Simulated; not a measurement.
Si16HO32 (cell charge +1, with a compensating background) (cell with a defect)

Si16HO32 (cell charge +1, with a compensating background) (cell with a defect), 49 atoms, a = 9.84 Å, b = 9.84 Å, c = 10.09 Å, α = 104.86°, β = 104.86°, γ = 117.35°.

All numbers below come from DFT PBE, scalar-relativistic, plane waves, PAW.

Core electrons are frozen (PAW), and the valence fields are smoothed inside the atomic spheres.

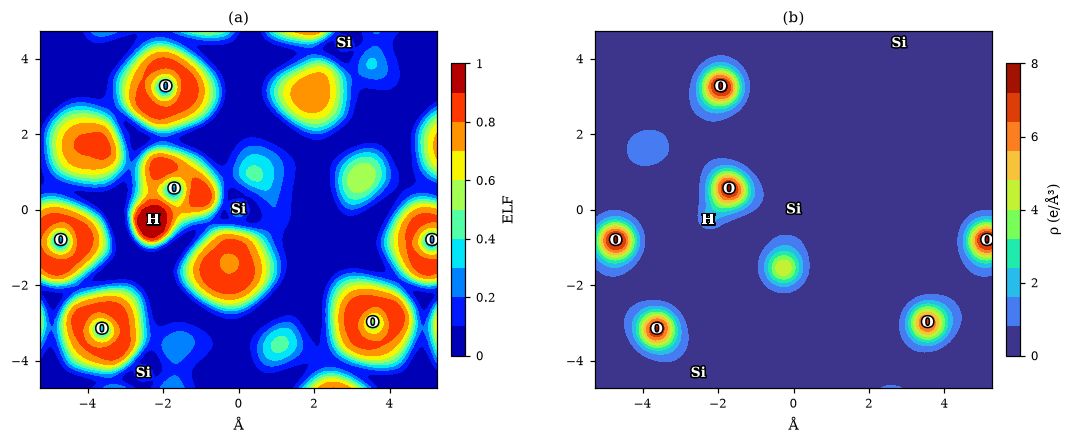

Figure 1. (a) ELF; (b) valence pseudo-density on the (001) plane of the calculation cell.

Q: What does the map show?

A:
- Atoms in the plane: Si, O and H.
- Atoms just off the plane (Si, 0.3 Å away and O, 0.4 Å away) can leave unmarked features too.
- O–H (0.99 Å): ρ at the midpoint is about 3.7 e/Å³; the ELF climbs to about 1 towards the hydrogen, as it does in any bond to H: a covalent bond by its length.
- Si–O (1.79 Å): the density is about 0.86 e/Å³ at the midpoint; the ELF peaks at about 0.90 between the atoms (a shared but strongly polarised pair).
- Between the atoms the lowest density in this plane is 0.003 e/Å³.
- The ELF also peaks beside O, away from the bonds: lone-pair regions.

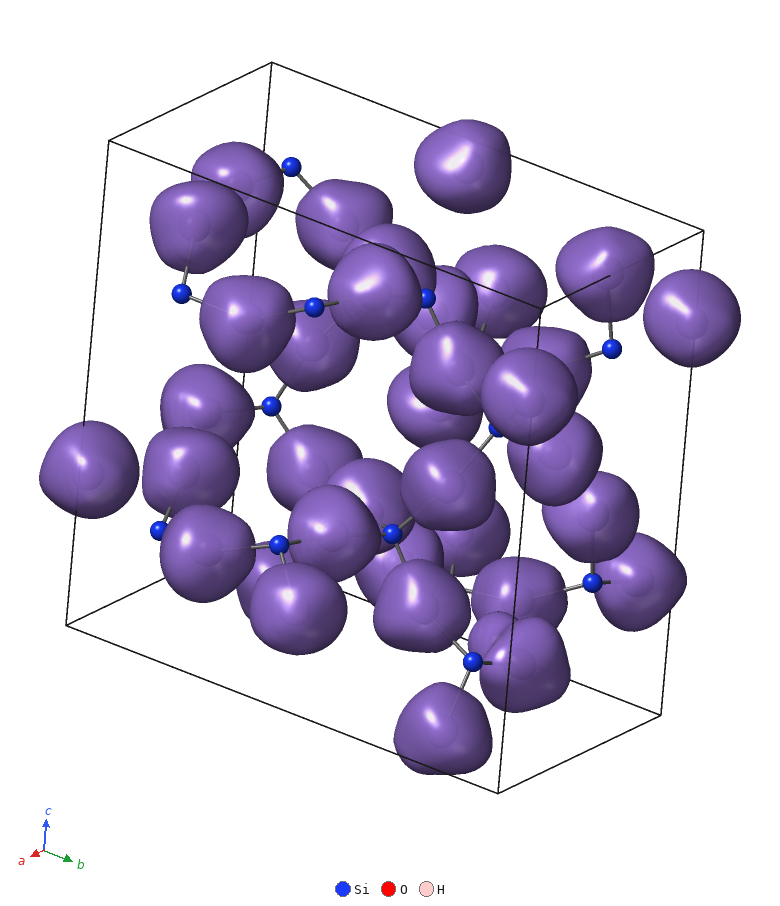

Figure 2. Isosurface of the electron localisation function at 0.65 (purple), seen slightly off an axis. Only the valence region is drawn (cores and ρ < 0.01 e/Å³ removed). Sticks mark near contacts.

Q: Identify the bonds, lone pairs and shells in this picture.

A: The ELF exceeds this value in 31 regions on O in which the atom's valence shell and bonds are merged and one joined region spread over several atoms (H, O), in which their bonds and any lone pairs are merged, counted in one cell of 49 atoms. Regions shared between cells count once. Along the contacts the grid gives the following. Si–O (1.60 Å): the ELF peaks at about 0.85 between the atoms, as expected for a polar covalent bond.

Q: Does the calculation make it a metal, or give it a gap?

A: It is gapped, with a Kohn–Sham gap of 5.6 eV on the k-point mesh (the band edges may lie off the mesh, which would make the gap smaller).

The PBE relaxation behind this (49 atoms in its input) needed 4.8 min of wall time on 4 threads of Intel Xeon 6975P-C (Granite Rapids), with a peak memory of 2.7 GiB. The command was `dft run input.yaml --threads 4 --pin off --max-ram 10240MiB --backend cpu --events-out ev --progress --plain --runs-dir out`. The host was shared, so the time is rough. The program was a development build.
